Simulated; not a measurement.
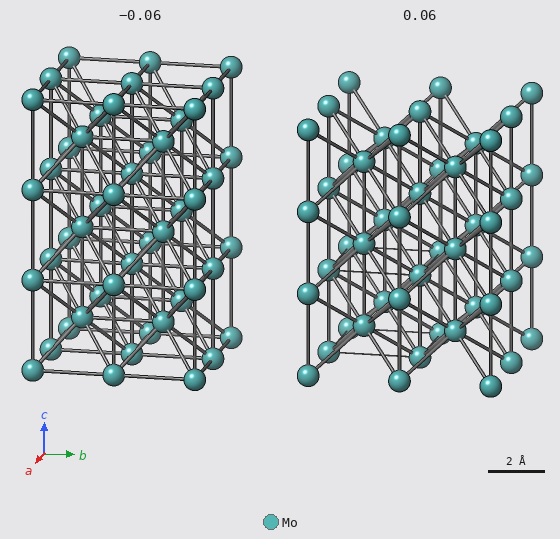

Solid Mo (set up in Im-3m), under biaxial strain in the a–b plane (c relaxed, atoms fixed by symmetry), with energies (extrapolated to zero smearing) counted from the relaxed crystal, which is the row at zero. The picture shows the first and the last member. A ball-and-stick model of the cell of the calculation, repeated 2 × 2 × 3 with one cell outlined, seen slightly off an axis.

Computed with an electronic-structure code: DFT PBE, scalar-relativistic, plane waves, PAW. Set-up: plane-wave cutoff 420 eV; k-point mesh 16 × 16 × 16; occupations gaussian; smearing width 0.1 eV; no spin polarisation; force threshold 0.008 eV/Å.

```
strain  energy (meV/atom)  a (Å)  c (Å)
 −0.06             195.83  2.971  3.343
 −0.04              86.74  3.034  3.265
 −0.02                  ?      ?      ?
   0.0               0.00  3.161  3.161
  0.02              19.28  3.224  3.119
  0.04              72.87  3.287  3.079
  0.06             155.28  3.350  3.037
```

**Estimate the missing row from the others, and compare with the calculation.**

A parabola through three neighbouring rows (−0.06, −0.04, 0.0) gives, with Lagrange weights, (−0.3333)(195.83) + (1.0000)(86.74) + (0.3333)(0.00) = 21.47 meV/atom. The calculation gives 21.64 meV/atom (a = 3.097 Å, c = 3.206 Å). The estimate is 0.17 meV/atom too low. From the first member to the last: Mo–Mo 2.971 → 3.350 Å, Mo–Mo 3.343 → 3.037 Å, Mo–Mo 2.685 → 2.814 Å.

The whole series:

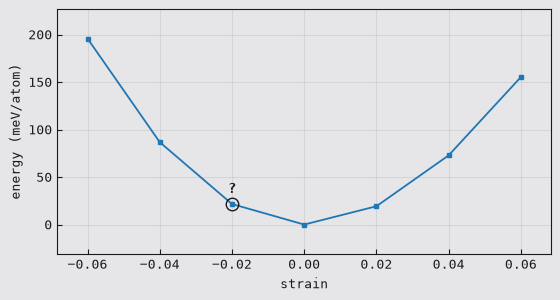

Each member starts from this one structure; whether another phase lies lower wasn't checked.

Wall times with 2 atoms in the input, where recorded: PBE single point, 4.3 s on one thread of Arm Neoverse V2; PBE cell relaxation (6 runs), 46 to 69 s each on one thread of Intel Xeon Platinum 8259CL (Skylake/Cascade Lake). Launch command: `dft run input.yaml --threads 1 --pin off --max-ram 2560MiB --backend cpu --events-out ev --progress --plain --runs-dir out`. This isn't a like-for-like benchmark. The hosts were shared with other jobs. The program was a development build.
